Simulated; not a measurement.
A series of calculations on Ti

### Relaxation

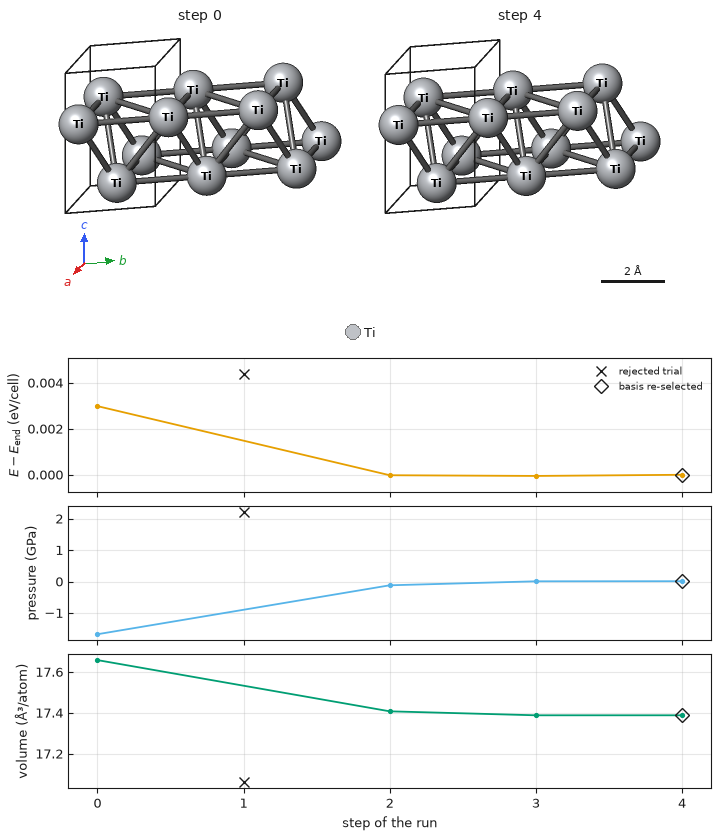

First and last geometry of a relaxation of a crystal of Ti (set up in P6_3/mmc), with the history of the run. A ball-and-stick model of the cell of the calculation, repeated 2 × 3 × 1 with one cell outlined, seen slightly off an axis.

Computed with DFT PBE, scalar-relativistic, plane waves, PAW.

Input file:
```yaml
crystal:
  lattice:
    - [2.9499978604, 0.0, 0.0]
    - [-1.4749989302, 2.5547730882, 0.0]
    - [0.0, 0.0, 4.686]
  atoms:
    - { symbol: Ti, position: [0.3333333333, 0.6666666667, 0.25] }
    - { symbol: Ti, position: [0.6666666667, 0.3333333333, 0.75] }
basis:
  ecutwfc: 420
kpoints:
  mp_grid: { grid: [18, 18, 10] }
hamiltonian:
  xc: pbe
scf:
  occupations: { method: gaussian, width: 0.1 }
output:
  forces: true
  stress: true
  eigenvalues: true
relax:
  adjacent_minimum: "off"
  f_tol: 0.005
  max_steps: 80
  cell: { stress_tol: 0.05 }
```

Launched with:
```bash
dft run input.yaml --threads 1 --pin off --max-ram 2560MiB --backend cpu --events-out ev --progress --plain --runs-dir out
```

Read the history and describe the run.

It converged. The atoms keep their places relative to the cell (all moves are under 0.005 Å). The drawn cell changes as follows: a = b 2.950 → 2.938 Å (−0.4 %), c 4.686 → 4.651 Å (−0.8 %); the volume changes by −1.5 %. Near-neighbour distances that change, for instance: Ti1–Ti2 2.897 → 2.878 Å, Ti1–Ti1 2.950 → 2.938 Å. The space group stays P6_3/mmc (No. 194). The energy falls by 3.0 meV per cell of the calculation in 2 accepted moves (4 points after the start). All forces vanish by symmetry, so only the cell relaxes. The pressure goes from −1.67 to 0.01 GPa. The line search rejected the trial step at point 1 of the run, counted from 0. The SCF was repeated once at an unchanged geometry on a basis and grid sized afresh for the cell, which shifted the energy by 0.1 meV per cell of the calculation at most.

```csv
step,"E − E(0), meV/atom","pressure, GPa","volume, Å³/atom",note
0,0.00,-1.67,17.658,
1,0.70,2.21,17.060,rejected
2,-1.50,-0.12,17.408,
3,-1.52,0.01,17.388,
4,-1.49,0.01,17.388,"same geometry, new basis"
```

### Relaxation

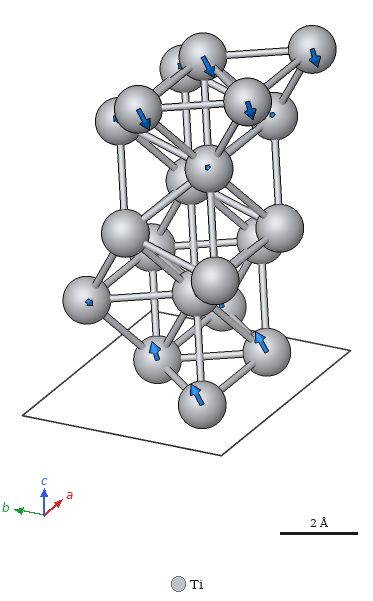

A relaxation of a slab of composition Ti (cut from the P6_3/mmc phase). The starting structure is drawn; blue arrows show the displacements, 5 times their true length.

The picture is a ball-and-stick view of the 2 × 1 repeat of the cell, outlined in the plane, without the vacuum, seen from a free direction.

Case: (1 0 1) slab, atoms relaxed. The slab is the (1 0 1) face of Ti.

All numbers below come from DFT PBE, scalar-relativistic, plane waves, PAW. Set-up: plane-wave cutoff 420 eV; k-point mesh 12 × 7 × 1; occupations gaussian; smearing width 0.1 eV; no spin polarisation; dipole correction; atoms relaxed in a fixed cell; force threshold 0.02 eV/Å; at most 60 steps.

### What did the optimiser do to the structure, and how much energy did it gain?

Over 3 geometry steps the energy falls by 0.123 eV per cell of the calculation. Largest force component: 0.38 eV/Å at the start, 0.0084 eV/Å at the end. The largest moves relative to the structure's centre, 0.13 Å, are those of Ti atoms. The lattice vectors keep their values. Among the contacts that change: Ti–Ti 2.938 → 2.806 Å, Ti–Ti 2.878 → 2.801 Å, Ti–Ti 2.938 → 2.985 Å, Ti–Ti 2.878 → 2.916 Å. Cost: 19 min on 1 thread of Intel(R) Xeon(R) Processor @ 2.50GHz (Skylake/Cascade Lake), with other jobs on the host, peak memory 1.1 GiB.

### A change

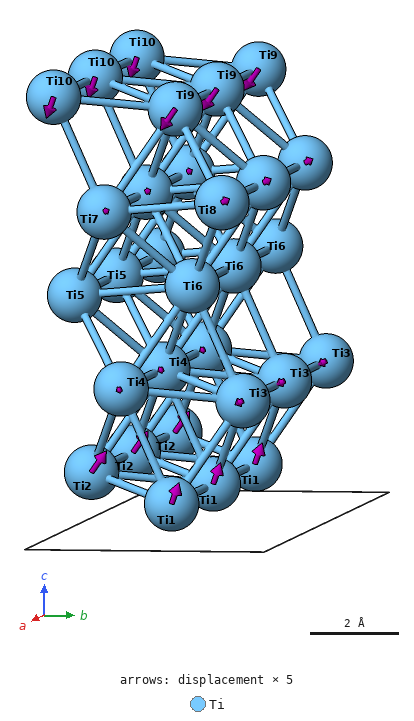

A (1 0 1) slab of Ti as cut from the relaxed bulk. The purple arrows show how the atoms are displaced, magnified 5 times. The picture is a ball-and-stick view of the 3 × 1 repeat of the cell, outlined in the plane, without the vacuum, seen slightly off an axis.

Method: DFT PBE, scalar-relativistic, plane waves, PAW. Set-up: plane-wave cutoff 420 eV; occupations gaussian; smearing width 0.1 eV; no spin polarisation. The k-mesh is chosen for each cell (12×7×15, 12×7×1).

What was done to the structure, and with what result?

The atoms of the slab are relaxed at the bulk's in-plane cell. The surface energy (mean of the two faces) falls from 2.00 to 1.93 J/m². The top spacing, between the Ti and Ti planes, goes from 0.37 to 0.37 Å (+0.7 %), the bottom one (Ti to Ti) from 0.37 to 0.37 Å (+0.7 %). The lattice vectors keep their values. The largest moves relative to the structure's centre, 0.13 Å, are those of Ti2 and Ti9. Ti2 goes at 35° to the normal (+c side). Among the bonded contacts that change: Ti–Ti 2.938 → 2.806 to 2.985 Å, Ti–Ti 2.878 → 2.801 to 2.916 Å.
